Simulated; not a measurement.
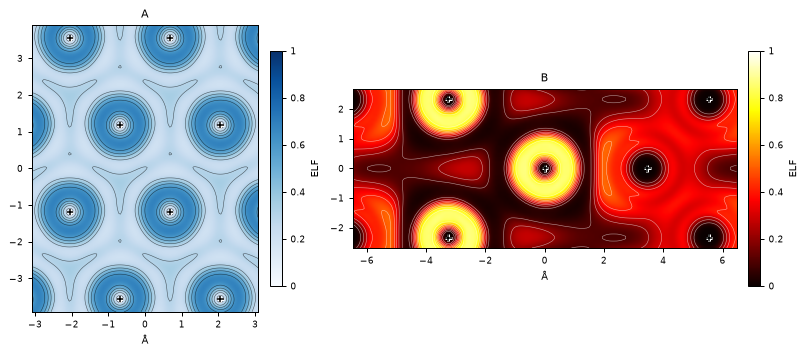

The electron localisation function of 2 systems, each on a plane through atoms (crosses mark nuclei in the plane).

All numbers below come from an electronic-structure code, DFT r2SCAN, scalar-relativistic, plane waves, PAW.

System 1: SrPb, the (100) plane of the conventional cell. Space group Cmcm.

System 2: Ru, the (001) plane of the conventional cell. Space group P6₃/mmc; computed without spin polarisation.

```xyz
2
Lattice="2.7394 0.0000 0.0000 -1.3697 2.3724 0.0000 0.0000 0.0000 4.1514" Properties=species:S:1:pos:R:3 pbc="T T T"
Ru    0.0000    1.5816    1.0379
Ru    1.3697    0.7908    3.1136
```

Match each panel to its system.

Panel A is system 2, Ru: the plane holds Ru. Ru–Ru (2.74 Å): the ELF is about 0.30 at the midpoint. Panel B is system 1, SrPb: the plane holds Sr and Pb. Pb–Pb (3.12 Å): the ELF is about 0.40 at the midpoint.

Wall times: r2SCAN single point (2 atoms), 48 s; r2SCAN cell relaxation (4 atoms), 9.1 min. They ran on one thread of Arm Neoverse V2. This isn't a like-for-like benchmark. The hosts were shared, so the times are rough. The program was a development build.
